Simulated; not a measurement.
## Single-point calculation of TaN

The run: single-point calculation of TaN (Fm-3m, 2 atoms in the cell). Method and program: DFT r2SCAN, scalar-relativistic, plane waves, PAW, no spin polarisation.

The structure derives from an entry of the Crystallography Open Database.

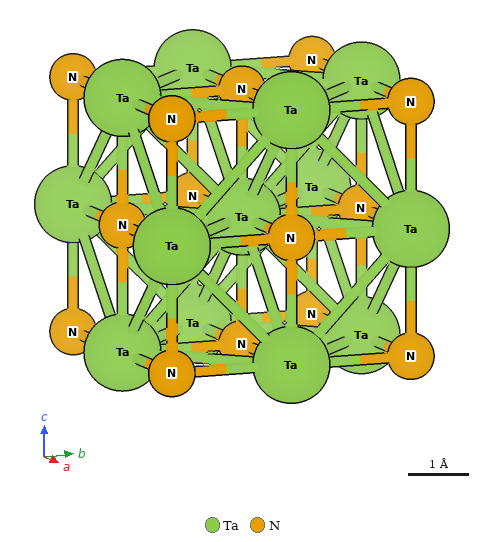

Fig. 1: The structure (ball-and-stick view of the cell 4 times as large as that of the calculation, set on its symmetry axes, seen slightly off an axis). An atom can appear more than once, as a periodic image. Near neighbours in the periodic cell (some may lie outside the picture): Ta has 6 N at 2.18 Å and 12 Ta at 3.08 Å; N has 6 Ta at 2.18 Å.

**Results in brief**

- outcome: converged
- space group (tolerance 0.01 Å): Fm-3m (225)
- electrons treated: 18
- free energy: −10331.0147 eV
- Fermi energy: 22.475 eV
- gap on the k-point mesh: none (metallic)
- pressure: 10.00 GPa
- largest force (length of the vector): under 0.001 eV/Å
- hardware: 4 threads of Intel Xeon @ 2.90GHz (Ice Lake), 192 GiB of memory available, shared host
- wall time: 1.1 s (CPU time 2.8 s)
- peak memory: 0.39 GiB

Spin–orbit coupling is left out, which matters for Ta. The cell is under a pressure of 10.0 GPa at this level, so it is not at its volume of zero pressure.

**The input**
```yaml
crystal:
  lattice:
    - [0.0, 2.179, 2.179]
    - [2.179, 0.0, 2.179]
    - [2.179, 2.179, 0.0]
  atoms:
    - { symbol: Ta, position: [0.5, 0.5, 0.5] }
    - { symbol: "N", position: [0.0, 0.0, 0.0] }
basis:
  ecutwfc: 500
kpoints:
  mp_grid: { grid: [8, 8, 8] }
hamiltonian:
  xc: r2scan
scf:
  occupations: { method: gaussian, width: 0.1 }
output:
  forces: true
  stress: true
  eigenvalues: true
```

Run as:
```bash
dft run input.yaml --threads 4 --pin off --max-ram 10240MiB --backend cpu --events-out ev --progress --plain --runs-dir out
```

**The program's output**
```
Engine: dft, x86_64-unknown-linux-gnu
Pseudopotentials: kind: paw
Pseudopotential: Ta, paw, valence charge 13, recommended cutoff 500 eV (meta_gga), Ta.paw
Pseudopotential: N, paw, valence charge 5, recommended cutoff 500 eV (meta_gga), N.paw
Functional definition: r2SCAN
  parameter k0 = 0.174
  parameter k1 = 0.065
  parameter a1 = 4.9479
  exchange = r2scan_x(k0 = k0, k1 = k1, a1 = a1)
  correlation = r2scan_c
Crystal: 2 atoms, lattice volume = 20.692 Å³
Basis set: ecut = 500 eV, 531 PW (Γ), exchange–correlation on 96×96×96 points (64 copies of the dense FFT grid, shifted against one another)
Bands: 13, of which v1, the nominal top of the filled ones, is band 9 counted from 1 (8 counted from 0)
Symmetry: 48 space group operations
Space group: Fm-3m (ITA 225), of the structure as read, at distance tolerance 2.7e-5 Å
k-points: 29 of 512
Non-local potential: Ta, projectors of the file, l = 0: 3, l = 1: 2, l = 2: 2, l = 3: 1
Non-local potential: N, projectors of the file, l = 0: 2, l = 1: 2, l = 2: 1
PAW form: soft (Blöchl's): semilocal exchange-correlation on the pseudo side does not see the compensation charge
PAW frozen core: Ta, regenerated for the run's functional (the file was generated under x = pbe(κ = 0.804, μ = 0.2195149727645171), c = pbe(β = 0.06672455060314922))
PAW frozen core: N, regenerated for the run's functional (the file was generated under x = pbe(κ = 0.804, μ = 0.2195149727645171), c = pbe(β = 0.06672455060314922))
PAW one-centre angular grid: Ta, 590 points (default); XC on 160 Gauss nodes
PAW one-centre angular grid: N, 302 points (default); XC on 160 Gauss nodes
Initial density: superposition of atomic densities (neutral atoms: chi_scale 0, normalization atom), corrected by the library's trained network
Initial wavefunctions: pseudopotential atomic-orbital guess
Functional: x = r2scan, c = r2scan; τ floored in thin density (d = 2e-4 eV/Å³)
SCF iter   1: F=—  HF=-10330.936314 eV  |F-HF|=—  |Δ(HF+E_count)|=         —  Δρ=7.54e-3  dr2=3.89e-3  dr2_τ=1.46e-1  ethr=1.77e-3  ⟨swp⟩=5.9  Hψ=4738  notcnv=0  defer=9
automatic band count: the SCF goes on with 17 bands, as 13 were too few: the levels above may hold too much charge
preconditioner: auto → none  [insulator: Δε(μ)=0.150 eV  Ē_g=16.778 eV  σ=0.100 eV  W_gap=0.71  n_scr=8 (ndim 8)  ℏωp=25.8 eV  f_vac=0.000  D(μ)=0.55/eV (n_scr^D=0)  ε∞_Penn≈3.4]
SCF iter   2: F=—  HF=-10331.013900 eV  |F-HF|=—  |Δ(HF+E_count)|=   7.76e-2  Δρ=5.57e-3  dr2=3.77e-3  dr2_τ=2.42e-4  ethr=2.16e-5  ⟨swp⟩=2.0  Hψ=1152  notcnv=0  defer=66
SCF iter   3: F=—  HF=-10331.014923 eV  |F-HF|=—  |Δ(HF+E_count)|=   1.02e-3  Δρ=3.37e-3  dr2=1.55e-3  dr2_τ=2.55e-4  ethr=2.09e-5  ⟨swp⟩=2.0  Hψ=567  notcnv=0  defer=66
SCF iter   4: F=—  HF=-10331.014845 eV  |F-HF|=—  |Δ(HF+E_count)|=   7.79e-5  Δρ=1.89e-3  dr2=8.09e-4  dr2_τ=4.88e-5  ethr=8.60e-6  ⟨swp⟩=2.0  Hψ=585  notcnv=0  defer=66
SCF iter   5: F=—  HF=-10331.014706 eV  |F-HF|=—  |Δ(HF+E_count)|=   1.39e-4  Δρ=1.73e-4  dr2=6.77e-6  dr2_τ=4.80e-7  ethr=4.50e-6  ⟨swp⟩=2.2  Hψ=537  notcnv=0  defer=66
SCF iter   6: F=—  HF=-10331.014707 eV  |F-HF|=—  |Δ(HF+E_count)|=   1.42e-6  Δρ=4.92e-5  dr2=5.25e-7  dr2_τ=3.08e-8  ethr=3.76e-8  ⟨swp⟩=2.1  Hψ=562  notcnv=0  defer=66
SCF iter   7: F=-10331.014707 eV  HF=-10331.014707 eV  |F-HF|=7.26e-9  |Δ(HF+E_count)|=   4.77e-8  Δρ=8.08e-6  dr2=1.39e-8  dr2_τ=9.08e-10  ethr=5.56e-10  ⟨swp⟩=8.6  Hψ=2238  notcnv=0
SCF 1 converged in 7 iterations: F = -10331.014707 eV  dr2 = 1.39e-8
  greatest PAW one-centre occupation: 0.998 electrons in one spin orbital (limit 2), on the Ta atom at site 0 (counted from 0), in its partial waves of l = 0
SCF converged after 7 iterations
Free energy (F): -10331.014707 eV
Harris-Foulkes:  -10331.014707 eV  (|F-HF|=7.26e-9)
Internal energy: -10331.012199 eV  (E = F + TS)
E sigma→0 (E₀):  -10331.013453 eV
Entropy (-TS):   -0.002507 eV (-1.254 meV/atom)
Fermi energy:    22.475195 eV
--- Per-component energies (eV) ---
  E_band       = -49.356735
  E_kinetic    = 505.318516
  E_local      = -566.027126  (includes V_loc(G=0)·N_el)
  E_nonlocal   = 60.137968
  E_hartree    = 192.978311
  E_xc         = -266.456393
  E_vxc        = -309.627541  (∫ρ·V_xc dr)
  E_paw        = -8552.657160  (= ΣΔE_a)
  E_vpaw       = -141.109077  (= ΣTr[D̂ρ^β])
  E_aug_tail   = 0.000078  (compensation charges beyond the density's cutoff)
  E_vtau       = 15.993155  (kinetic-family band-sum trace: ∫τ·v_τ [+ j·A + Jᵃ·Aᵃ] dr)
  E_ewald      = -1703.520548
  E_core_change = -0.785845  (= ΣΔE_core)
  E_smearing   = -0.002507  (= −TS)
  E_closure    = 0.000000  (closes the sum)
  Σ components = -10331.014707   (vs F -10331.014707, Δ=0.00e0)
--- Forces (eV/Å), atoms counted from 1 ---
  atom   1  Ta     0.00000000     0.00000000    -0.00000000
  atom   2  N     -0.00000000     0.00000000     0.00000000
  max |Σ_I F_I| component: 3.27e-29 eV/Å
--- Stress (GPa, compression-positive) ---
        9.996320       0.000000       0.000000
        0.000000       9.996320      -0.000000
        0.000000       0.000000       9.996320
  P = ⅓ Tr σ = 9.9963 GPa (99.963 kbar)
--- Band table (eV; the first three rows and the last of 29) ---
  k-point 0: bands = ["-49.0170", "-14.5978", "-14.5978", "-14.5978", "2.2061", "18.1891", "18.1891", "18.1891", "20.1835", "20.1835", "20.1835", "22.6041", "22.6041", "24.4224", "32.1220", "47.5572", "47.5572"]
  k-point 1: bands = ["-49.0070", "-14.7518", "-14.6109", "-14.6109", "2.5950", "16.6054", "17.1129", "17.1129", "20.7393", "20.7393", "20.7786", "24.0036", "24.0036", "25.4827", "33.2805", "43.9431", "45.2630"]
  k-point 2: bands = ["-48.9827", "-15.1072", "-14.6424", "-14.6424", "3.5939", "14.2044", "15.6068", "15.6068", "21.6300", "22.0040", "22.0040", "26.6681", "26.6681", "27.3705", "35.3340", "40.8174", "40.9982"]
  k-point 28: bands = ["-48.9255", "-15.1698", "-15.1698", "-14.9502", "4.1309", "14.4043", "15.1266", "15.1266", "22.2045", "22.2045", "26.1537", "26.8774", "27.4669", "33.4622", "35.1912", "35.1912", "38.8133"]
```
